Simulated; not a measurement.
# Tl (Im-3m): convergence with smearing width

Aim: find how far smearing width must go before the results for Tl settle, at PBE. This setting moves, with any that are tied to it; all else stays.

Everything below comes from runs of the program. Logs are shortened: lines on timing, memory, paths and dates and some standing lists are left out, and cuts for length are marked.

## (1) Starting point

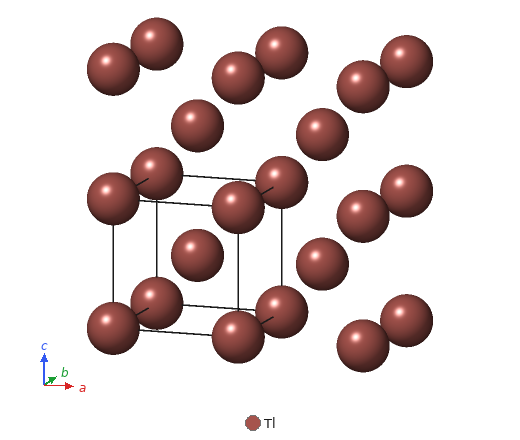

The structure, seen slightly off an axis (thallium brown).

This isn't the form of Tl at room conditions, which is hcp.

## (2) With smearing width 0.3 eV

The input, input.yaml:

```yaml
crystal:
  lattice:
    - [-1.9559951735, 1.9559951735, 1.9559951735]
    - [1.9559951735, -1.9559951735, 1.9559951735]
    - [1.9559951735, 1.9559951735, -1.9559951735]
  atoms:
    - { symbol: Tl, position: [0.0, 0.0, 0.0] }
hamiltonian:
  xc: pbe
  pseudopotentials: { kind: paw }
kpoints:
  mp_grid: { grid: [8, 8, 8] }
scf:
  occupations: { method: fermi_dirac, width: 0.3 }
output:
  forces: true
  stress: true
  eigenvalues: true
```

Potentials or basis: built-in PAW.

Run with:

```sh
$ dft run input.yaml --threads 2 --pin off --max-ram 5632MiB --backend cpu --events-out ev --progress --plain --runs-dir out
```

What it wrote:

```text
Warning: RAYON_NUM_THREADS=2 ignored (pool sized by the plan → 2); use --threads N
band count auto-derived: 12 (N_el = 13.0; filled up to band 7; 11 by the electrons, moments and atoms)
Engine: dft, x86_64-unknown-linux-gnu
Pseudopotentials: kind: paw
Pseudopotential: Tl, paw, valence charge 13, recommended cutoff 420 eV (normal), Tl.paw
Functional definition: PBE
  parameter kappa = 0.804
  parameter beta = 0.06672455060314922
  exchange = pbe_x(kappa = kappa, mu = beta*pi^2/3)
  correlation = pbe_c(beta = beta)
Crystal: 1 atoms, lattice volume = 29.934 Å³
Basis set: ecut = 420 eV, 603 PW (Γ), exchange–correlation on 48×48×48 points (8 copies of the dense FFT grid, shifted against one another)
Bands: 12, of which v1, the nominal top of the filled ones, is band 7 counted from 1 (6 counted from 0)
Symmetry: 48 space group operations
Space group: Im-3m (ITA 229), of the structure as read, at distance tolerance 3.1e-5 Å
k-points: 29 of 512
Non-local potential: Tl, projectors of the file, l = 0: 2, l = 1: 2, l = 2: 2, l = 3: 1
PAW form: soft (Blöchl's): semilocal exchange-correlation on the pseudo side does not see the compensation charge
PAW one-centre angular grid: Tl, 590 points (default); XC on 64 Gauss nodes
Initial density: superposition of atomic densities (neutral atoms: chi_scale 0, normalization atom), corrected by the library's trained network
Initial wavefunctions: pseudopotential atomic-orbital guess
Functional: x = pbe(κ = 0.804, μ = 0.2195149727645171), c = pbe(β = 0.06672455060314922)
SCF iter   1: F=—  HF=-11444.214458 eV  |F-HF|=—  |Δ(HF+E_count)|=         —  Δρ=6.30e-4  dr2=6.18e-5  ethr=1.77e-3  ⟨swp⟩=5.3  Hψ=2008  notcnv=0
preconditioner: auto → Kerker (q_TF=auto, 2.374 Å⁻¹)  [metal: Δε(μ)=0.115 eV  Ē_g=18.648 eV  σ=0.300 eV  W_gap=0.10  n_scr=12 (ndim 8)  ℏωp=24.5 eV  f_vac=0.000  D(μ)=0.53/eV (n_scr^D=0)]
SCF iter   2: F=—  HF=-11444.214196 eV  |F-HF|=—  |Δ(HF+E_count)|=   2.61e-4  Δρ=3.15e-4  dr2=2.28e-5  ethr=4.75e-7  ⟨swp⟩=2.4  Hψ=794  notcnv=0
SCF iter   3: F=—  HF=-11444.214200 eV  |F-HF|=—  |Δ(HF+E_count)|=   4.19e-6  Δρ=1.64e-4  dr2=5.07e-6  ethr=1.75e-7  ⟨swp⟩=2.1  Hψ=535  notcnv=0
SCF iter   4: F=—  HF=-11444.214204 eV  |F-HF|=—  |Δ(HF+E_count)|=   3.94e-6  Δρ=4.05e-5  dr2=2.91e-7  ethr=3.90e-8  ⟨swp⟩=3.0  Hψ=545  notcnv=0
iter 5 did not close the SCF: its close was put off for the readings that it lacked (scf_convergence_deferred on its scf_iter line)
SCF iter   5: F=-11444.214205 eV  HF=-11444.214205 eV  |F-HF|=3.96e-9  |Δ(HF+E_count)|=   2.78e-7  Δρ=6.52e-6  dr2=7.81e-9  ethr=2.24e-9  ⟨swp⟩=2.8  Hψ=539  notcnv=0
SCF iter   6: F=-11444.214205 eV  HF=-11444.214205 eV  |F-HF|=3.71e-10  |Δ(HF+E_count)|=   6.21e-9  Δρ=2.11e-6  dr2=1.22e-9  ethr=6.01e-11  ⟨swp⟩=2.1  Hψ=1045  notcnv=0
SCF 1 converged in 6 iterations: F = -11444.214205 eV  dr2 = 1.22e-9
SCF converged after 6 iterations
Free energy (F): -11444.214205 eV
Harris-Foulkes:  -11444.214205 eV  (|F-HF|=3.71e-10)
Internal energy: -11444.062041 eV  (E = F + TS)
E sigma→0 (E₀):  -11444.138123 eV
Entropy (-TS):   -0.152163 eV (-152.163 meV/atom)
Fermi energy:    9.821193 eV
--- Per-component energies (eV) ---
  E_band       = 0.403523
  E_kinetic    = 333.552959
  E_local      = -900.499912  (includes V_loc(G=0)·N_el)
  E_nonlocal   = 317.132691
  E_hartree    = 332.430426
  E_xc         = -230.764147
  E_vxc        = -142.167939  (∫ρ·V_xc dr)
  E_paw        = -10163.981278  (= ΣΔE_a)
  E_vpaw       = -272.475883  (= ΣTr[D̂ρ^β])
  E_aug_tail   = 0.000034  (compensation charges beyond the density's cutoff)
  E_ewald      = -1131.932814
  E_smearing   = -0.152163  (= −TS)
  E_closure    = 0.000000  (closes the sum)
  Σ components = -11444.214205   (vs F -11444.214205, Δ=0.00e0)
--- Forces (eV/Å), atoms counted from 1 ---
  atom   1  Tl    -0.00000000     0.00000000     0.00000000
  max |Σ_I F_I| component: 8.22e-32 eV/Å
--- Stress (GPa, compression-positive) ---
        1.946511      -0.000000      -0.000000
        0.000000       1.946511       0.000000
        0.000000      -0.000000       1.946511
  P = ⅓ Tr σ = 1.9465 GPa (19.465 kbar)
--- Band table (eV; the first three rows and the last of 29) ---
  k-point 0: bands = ["-1.8387", "-1.8387", "-1.8387", "-1.4521", "-1.4521", "0.0458", "20.1416", "20.1416", "20.1416", "21.9977", "21.9977", "21.9977"]
  k-point 1: bands = ["-1.8628", "-1.8242", "-1.7510", "-1.4770", "-1.4525", "0.3891", "17.2705", "19.0564", "19.4570", "21.0470", "21.6820", "22.0462"]
  k-point 2: bands = ["-1.9205", "-1.8420", "-1.5312", "-1.5073", "-1.4527", "1.4455", "13.1368", "17.2633", "18.1248", "20.1577", "21.1825", "23.0284"]
  k-point 28: bands = ["-2.0173", "-2.0173", "-1.2593", "-1.2593", "-1.2593", "7.9617", "11.2222", "11.2222", "11.2222", "16.1339", "16.1339", "27.7069"]
```

It took 1.1 s on 2 threads of Intel Xeon at 2.50GHz (Skylake/Cascade Lake), shared host; peak memory 0.28 GiB.

Results:

```yaml
Free_energy: -11444.2142 eV
Pressure: 1.9 GPa
Band_gap_on_the_k_mesh: none (metal or under the smearing width)
```

## (3) With smearing width 0.2 eV

input.yaml, as its differences from that of step 2:

```diff
@@ -13,3 +13,3 @@
 scf:
-  occupations: { method: fermi_dirac, width: 0.3 }
+  occupations: { method: fermi_dirac, width: 0.2 }
 output:
```

Potentials or basis: built-in PAW.

Run with:

```sh
$ dft run input.yaml --threads 2 --pin off --max-ram 5632MiB --backend cpu --events-out ev --progress --plain --runs-dir out
```

It took 1 s on 2 threads of Intel Xeon at 2.50GHz (Skylake/Cascade Lake), shared host; peak memory 0.28 GiB.

Results:

- Free energy: -11444.1703 eV
- Pressure: 1.8 GPa
- Band gap on the k mesh: none (metal or under the smearing width)

## (4) With smearing width 0.15 eV

input.yaml, as its differences from that of step 3:

```diff
@@ -13,3 +13,3 @@
 scf:
-  occupations: { method: fermi_dirac, width: 0.2 }
+  occupations: { method: fermi_dirac, width: 0.15 }
 output:
```

Run with:

```sh
$ dft run input.yaml --threads 2 --pin off --max-ram 5632MiB --backend cpu --events-out ev --progress --plain --runs-dir out
```

Run time: 1 s. Hardware: 2 threads of Intel Xeon at 2.50GHz (Skylake/Cascade Lake), shared host; peak memory 0.28 GiB.

Results:

| Property | Result |
| --- | --- |
| Free energy | -11444.1528 eV |
| Pressure | 1.7 GPa |
| Band gap on the k mesh | none (metal or under the smearing width) |

## (5) With smearing width 0.1 eV

input.yaml, as its differences from that of step 4:

```diff
@@ -13,3 +13,3 @@
 scf:
-  occupations: { method: fermi_dirac, width: 0.15 }
+  occupations: { method: fermi_dirac, width: 0.1 }
 output:
```

Run with:

```sh
$ dft run input.yaml --threads 2 --pin off --max-ram 5632MiB --backend cpu --events-out ev --progress --plain --runs-dir out
```

Run time: 1.1 s. Hardware: 2 threads of Intel Xeon at 2.50GHz (Skylake/Cascade Lake), shared host; peak memory 0.28 GiB.

What came out:

- Free energy: -11444.1379 eV
- Pressure: 1.7 GPa
- Band gap on the k mesh: none (metal or under the smearing width)

## (6) With smearing width 0.05 eV

input.yaml, as its differences from that of step 5:

```diff
@@ -13,3 +13,3 @@
 scf:
-  occupations: { method: fermi_dirac, width: 0.1 }
+  occupations: { method: fermi_dirac, width: 0.05 }
 output:
```

Potentials or basis: built-in PAW.

Run with:

```sh
$ dft run input.yaml --threads 2 --pin off --max-ram 5632MiB --backend cpu --events-out ev --progress --plain --runs-dir out
```

It took 1 s on 2 threads of Intel Xeon at 2.50GHz (Skylake/Cascade Lake), shared host; peak memory 0.28 GiB.

The run converged. Its results:

* Free energy: -11444.1257 eV
* Pressure: 1.7 GPa
* Band gap on the k mesh: none (metal or under the smearing width)

## (7) With smearing width 0.025 eV

input.yaml, as its differences from that of step 6:

```diff
@@ -13,3 +13,3 @@
 scf:
-  occupations: { method: fermi_dirac, width: 0.05 }
+  occupations: { method: fermi_dirac, width: 0.025 }
 output:
```

Run with:

```sh
$ dft run input.yaml --threads 2 --pin off --max-ram 5632MiB --backend cpu --events-out ev --progress --plain --runs-dir out
```

Wall time 1 s (2 threads of Intel Xeon at 2.50GHz (Skylake/Cascade Lake), shared host); peak memory 0.28 GiB.

It converged, with:

| Item | Value |
| --- | --- |
| Free energy | -11444.1215 eV |
| Pressure | 1.7 GPa |
| Band gap on the k mesh | none (metal or under the smearing width) |

## (8) With smearing width 0.01 eV

input.yaml, as its differences from that of step 7:

```diff
@@ -13,3 +13,3 @@
 scf:
-  occupations: { method: fermi_dirac, width: 0.025 }
+  occupations: { method: fermi_dirac, width: 0.01 }
 output:
```

Run with:

```sh
$ dft run input.yaml --threads 2 --pin off --max-ram 5632MiB --backend cpu --events-out ev --progress --plain --runs-dir out
```

Wall time 1.1 s (2 threads of Intel Xeon at 2.50GHz (Skylake/Cascade Lake), shared host); peak memory 0.28 GiB.

It converged, with:

| Quantity | Value |
| --- | --- |
| Free energy | -11444.1195 eV |
| Pressure | 1.7 GPa |
| Band gap on the k mesh | none (metal or under the smearing width) |

## (9) With smearing width 0.005 eV

input.yaml, as its differences from that of step 8:

```diff
@@ -13,3 +13,3 @@
 scf:
-  occupations: { method: fermi_dirac, width: 0.01 }
+  occupations: { method: fermi_dirac, width: 0.005 }
 output:
```

Potentials or basis: built-in PAW.

Run with:

```sh
$ dft run input.yaml --threads 2 --pin off --max-ram 5632MiB --backend cpu --events-out ev --progress --plain --runs-dir out
```

Wall time 1.1 s (2 threads of Intel Xeon at 2.50GHz (Skylake/Cascade Lake), shared host); peak memory 0.28 GiB.

Results (log left out):

```
Free energy            : -11444.1190 eV
Pressure               : 1.7 GPa
Band gap on the k mesh : none (metal or under the smearing width)
```

## (10) Summary

```tsv
smearing width	energy less the tightest run, at zero smearing (meV/atom)	pressure (GPa)	SCF cycles	CPU time (s)	peak memory (GiB)
0.3 eV	-19.42	1.95	6	1.6	0.28
0.2 eV	-13.96	1.79	6	1.5	0.28
0.15 eV	-9.85	1.74	6	1.5	0.28
0.1 eV	-5.41	1.72	6	1.6	0.28
0.05 eV	-2.01	1.69	6	1.5	0.28
0.025 eV	-1.00	1.69	6	1.5	0.28
0.01 eV	-0.24	1.69	6	1.6	0.28
0.005 eV	0.00	1.69	6	1.6	0.28
```

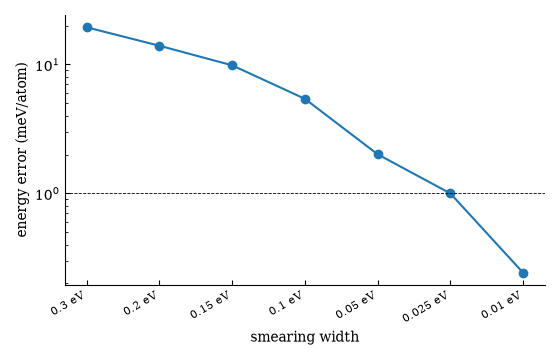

Size of the energy error against the tightest run, which is left out; errors under 0.01 meV/atom are drawn at 0.01, and the dashed line marks 1 meV/atom.

Against the tightest run, the energy stays within 1 meV/atom from 0.025 eV on; the pressure stays within 0.1 GPa from 0.2 eV on. Narrower smearing needs a denser k mesh, so at a fixed mesh the narrowest width isn't the most accurate. The tightest run that finished is the yardstick and may itself not be fully converged.
